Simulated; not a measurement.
**Cu2Se (Berzelianite): testing the settings of optics runs**

Aim: run 1 optics input for Cu2Se (Berzelianite) as typed, and read from each log whether it ends well.

Computed with an electronic-structure code (plane waves, PAW; settings as the input shows, unless a step's input says otherwise).

## Step 1: The structure to begin with

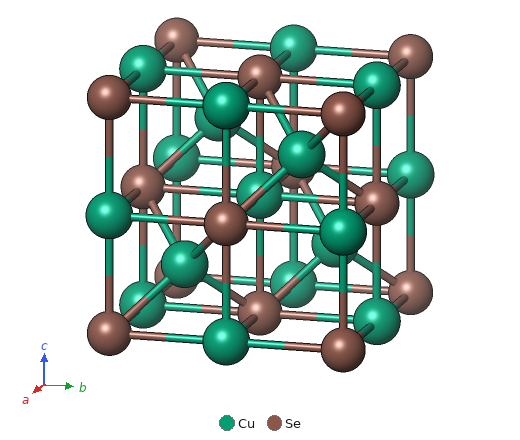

Start, viewed slightly off an axis; copper teal, selenium brown. Atoms on the faces are drawn again on the opposite ones. The cell drawn here is the conventional one.

Structure file:

```cif
data_structure
_symmetry_space_group_name_H-M 'P 1'
_symmetry_Int_Tables_number 1
_cell_length_a 4.0583
_cell_length_b 4.0583
_cell_length_c 4.0583
_cell_angle_alpha 60.000
_cell_angle_beta 60.000
_cell_angle_gamma 60.000
_cell_volume 47.26
loop_
_atom_site_label
_atom_site_type_symbol
_atom_site_fract_x
_atom_site_fract_y
_atom_site_fract_z
_atom_site_occupancy
Cu1 Cu 0.25000 0.25000 0.25000 1
Cu2 Cu 0.50000 0.50000 0.50000 1
Se1 Se 0.00000 0.00000 0.00000 1
```

The cell was relaxed beforehand with r2SCAN; those runs aren't shown. No spin polarisation is used; should the compound be magnetic, its bands and low-energy spectrum would differ.

For scale, an earlier run with the standard settings (PBE, 6×6×6, gaussian width 0.1 eV, scissors 0 eV) gave tallest peak of ε₂: 26.1 at 2.60 eV.

## Step 2: Run 1

The input, input.yaml:

```yaml
crystal:
  lattice:
    - [0.0, 2.8696595414, 2.8696595414]
    - [2.8696595414, 0.0, 2.8696595414]
    - [2.8696595414, 2.8696595414, 0.0]
  atoms:
    - { symbol: Cu, position: [0.25, 0.25, 0.25] }
    - { symbol: Cu, position: [0.5, 0.5, 0.5] }
    - { symbol: Se, position: [0.0, 0.0, 0.0] }
kpoints:
  mp_grid: { grid: [4, 4, 4] }
hamiltonian:
  xc: pbe
scf:
  occupations: { method: fermi_dirac, width: 0.02 }
output:
  optics:
    e_range: [0, 6]
    de: 0.2
    sigma: 0.05
    scissors: 0
    scheme: fermi_dirac
    drude_damping: 0.2
    bands: scf
    eta: 0.1
```

On the command line:

```
> dft run input.yaml --threads 4 --pin off --max-ram 3686MiB --backend cpu --events-out ev --progress --plain --runs-dir out
```

What it wrote:

```text
Error: YAML parse error: error: line 25 column 5: unknown field `eta`, expected one of e_range, de, sigma, scheme, scissors, drude_damping, nscf_kmesh, kdotp_interpolation, bands, direct_gap_floor, off_mesh_gap_check, smearing_carriers
  --> <input>:25:5
   |
23 |     drude_damping: 0.2
24 |     bands: scf
25 |     eta: 0.1
   |     ^ unknown field `eta`, expected one of e_range, de, sigma, scheme, scissors, drude_damping, nscf_kmesh, kdotp_interpolation, bands, direct_gap_floor, off_mesh_gap_check, smearing_carriers
26 | checkpoint: { write: ck, compress: false, write_wavefunctions: false,…
   |
```

Run time: 0.02 s. Hardware: 4 threads of Arm Neoverse V2, shared host; peak memory 0.022 GiB.

What is wrong: Refused before any calculation. Optics has no key eta. To mend it, remove it; the width is sigma.

## Step 3: Summary

| run | settings | ended | fault | time |
| --- | --- | --- | --- | --- |
| 1 | PBE, 4×4×4, fermi-dirac width 0.05 eV, scissors 0 eV | refused | optics has no key eta | 0.02 s |

**Reading.** 1 refused. No run passed without a fault or warning, so no result is quoted.
